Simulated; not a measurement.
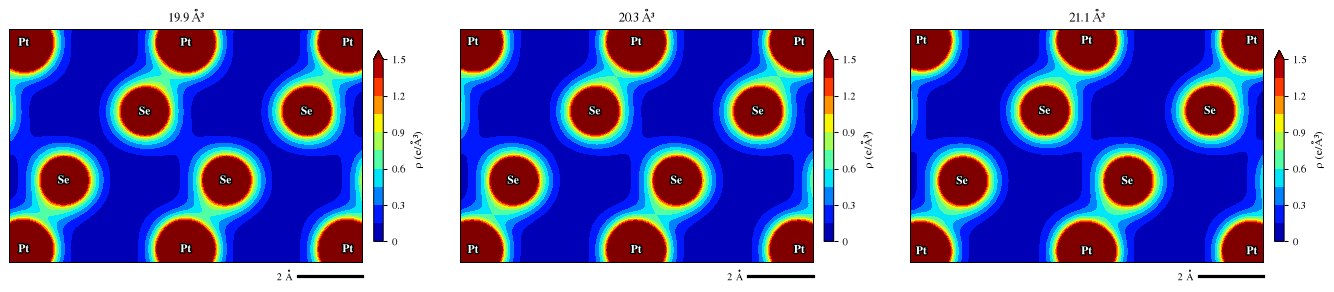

PtSe2. The valence pseudo-density of cells scaled evenly to different volumes (given per atom above each panel), on the (110) plane of each (indices in the axes of the cell below), at one length scale and on one colour scale.

The calculation used Kohn-Sham DFT of a periodic cell, revPBE with D3(BJ), built-in PAW.

The largest cell:

```yaml
crystal:
  lattice:
    - [3.77301, 0.00000, 0.00000]
    - [-1.88650, 3.26752, 0.00000]
    - [0.00000, 0.00000, 5.12861]
  atoms:
    - { symbol: Pt, position: [0.00000, 0.00000, 0.00000] }
    - { symbol: Se, position: [0.66667, 0.33333, 0.75000] }
    - { symbol: Se, position: [0.33333, 0.66667, 0.25000] }
```

| volume (Å³/atom) | Pt–Se contact in the plane (Å) | ρ at its midpoint (e/Å³) | pressure (GPa) | 
| --- | --- | --- | --- |
| 19.86 | 2.478 | 0.617 | 4.5 | 
| 20.27 | 2.495 | 0.598 | 1.7 | 
| 20.67 | 2.511 | ? | ? | 
| 21.08 | 2.528 | 0.564 | −3.1 | 

> What values belong in the row with question marks?

Over the known rows ln ρ falls by 1.79 per Å of Pt–Se distance (a least-squares line), which gives 0.581 e/Å³ at 2.511 Å; the calculation gives 0.581 e/Å³. For the pressure, a straight line in volume between the neighbouring rows gives −0.7 GPa; the calculation gives −0.8.

Run times: 4 timed runs behind this (revPBE+D3(BJ) single point; inputs of 3 atoms) needed 2.7 to 3.4 s of wall time each, on 2 threads of Arm Neoverse V1. Launch command: `dft run input.yaml --threads 2 --pin off --max-ram 5120MiB --backend cpu --events-out ev --progress --plain --runs-dir out`. The hosts were shared, and the program was a development build.
